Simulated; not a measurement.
System: Ta₂N, space group P-31m (No. 162).

Structure:
```
CELL_PARAMETERS angstrom
5.26410 0.00000 0.00000
-2.63205 4.55884 0.00000
0.00000 0.00000 4.91260
ATOMIC_POSITIONS crystal
Ta 0.66680 0.66680 0.75279
Ta 0.00000 0.33320 0.75279
Ta 0.33320 0.00000 0.75279
Ta 0.33320 0.33320 0.24721
Ta 0.00000 0.66680 0.24721
Ta 0.66680 0.00000 0.24721
N 0.66667 0.33333 0.50000
N 0.33333 0.66667 0.50000
N 0.00000 0.00000 0.00000
```

One of the inputs:
```
crystal:
  lattice:
    - [5.2640975886, 0.0, 0.0]
    - [-2.6320487943, 4.5588422398, 0.0]
    - [0.0, 0.0, 4.9126024056]
  atoms:
    - { symbol: Ta, position: [0.6668041045, 0.6668041045, 0.7527922812] }
    - { symbol: Ta, position: [0.0, 0.3331958955, 0.7527922812] }
    - { symbol: Ta, position: [0.3331958955, 0.0, 0.7527922812] }
    - { symbol: Ta, position: [0.3331958955, 0.3331958955, 0.2472077188] }
    - { symbol: Ta, position: [0.0, 0.6668041045, 0.2472077188] }
    - { symbol: Ta, position: [0.6668041045, 0.0, 0.2472077188] }
    - { symbol: "N", position: [0.6666666667, 0.3333333333, 0.5] }
    - { symbol: "N", position: [0.3333333333, 0.6666666667, 0.5] }
    - { symbol: "N", position: [0.0, 0.0, 0.0] }
basis:
  ecutwfc: 420
kpoints:
  mp_grid: { grid: [12, 12, 8] }
hamiltonian:
  xc: pbesol
scf:
  occupations: { method: gaussian, width: 0.1 }
output:
  forces: true
  stress: true
  eigenvalues: true
```

Command:
```bash
dft run input.yaml --threads 2 --pin off --max-ram 5120MiB --backend cpu --events-out ev --progress --plain --runs-dir out
```

Method: energy, stress and cell of a relaxed crystal along a series of strains, atoms and what the cell freedom names relaxed within the symmetry; plane waves with PAW datasets, Γ-centred k mesh; energies extrapolated to zero smearing. Level: PBEsol, no spin polarisation.

| setting | value |
| --- | --- |
| wave cutoff | 420 eV |
| k mesh | 12×12×8 |
| occupations | Gaussian |
| smearing width | 0.1 eV |
| strain kind | isotropic |
| cell freedom | cell held, all vectors scaled |

What does the calculation give for the energy change against strain? The strain takes the values −2, −1, 0, 1, 2 %.

The energy rises on both sides of the starting structure, which is therefore the lowest of these points. The energy change is 47.42 meV/atom at strain −2 % and 42.16 meV/atom at 2 %; the lowest computed point is at strain 0 % (0.00 meV/atom). The solid is metallic at every point.

```csv
strain (%),energy change (meV/atom)
-2,47.42
-1,11.39
0,0.00
1,10.96
2,42.16
```

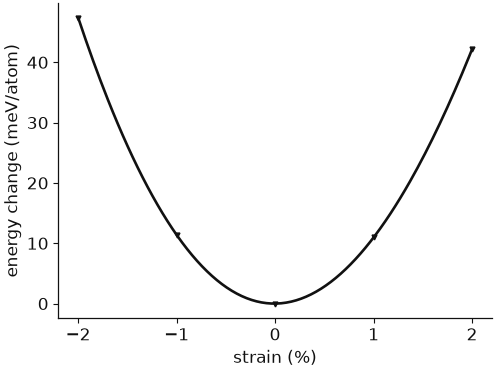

Keep in mind: no spin polarisation, a magnetic state may lie lower; odd electron count without spin.

Wall time of the runs with 9 atoms in the input: PBEsol single point, 13 s; PBEsol relaxation (4 runs), 30 to 40 s each. They ran on 2 threads of Intel Xeon 6975P-C (Granite Rapids). The times give a sense of scale, and aren't a controlled comparison. The hosts were shared with other jobs. The program was a development build.
